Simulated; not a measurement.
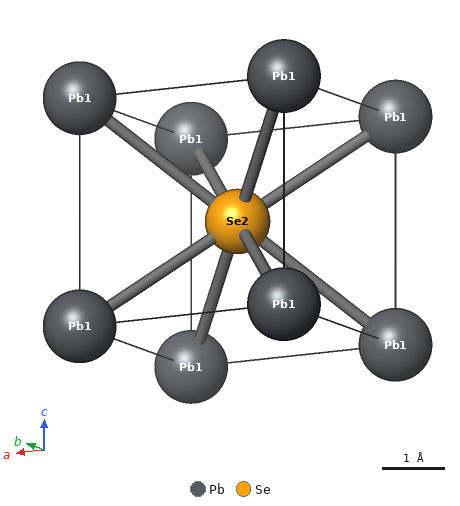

Reference structure: a symmetric starting cell of PbSe. Style: ball-and-stick. Shown: the cell of the calculation, from a free direction.

Method: DFT PBEsol, scalar-relativistic, plane waves, PAW. Settings: plane-wave cutoff 420 eV; k-point mesh 12 × 12 × 12; occupations gaussian; smearing width 0.1 eV; no spin polarisation.

Change: All lengths are scaled by +4.8 % (volume +15.1 %), the atoms keeping their fractional coordinates. No relaxation follows. The starting cell wasn't computed here and needn't be at equilibrium, so the pressure needn't be due to the change alone.

What is the effect?

Answer. The pressure is −7.4 GPa (not all of it need come from the change, since the unchanged cell can be under pressure at this level too). All forces vanish by symmetry. Some distances before and after: Pb–Se 3.277 → 3.435 Å. The space group stays Pm-3m (No. 221).

The changed structure in the same view:

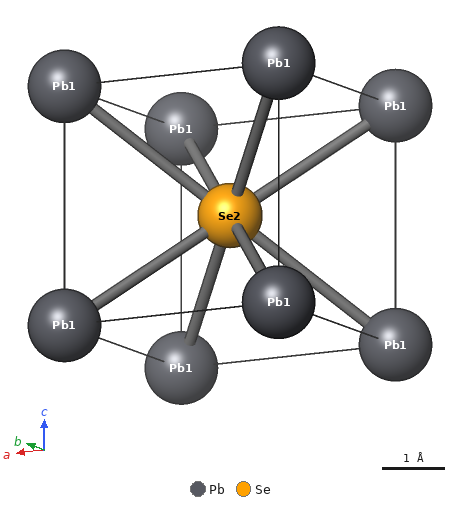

Run time: the PBEsol single point behind this (2 atoms in its input) took 16 s of wall time on one thread (processor not recorded). Command: `dft run input.yaml --threads 1 --pin off --max-ram 1331MiB --backend cpu --events-out ev --progress --plain --runs-dir out`. The program was a development build.
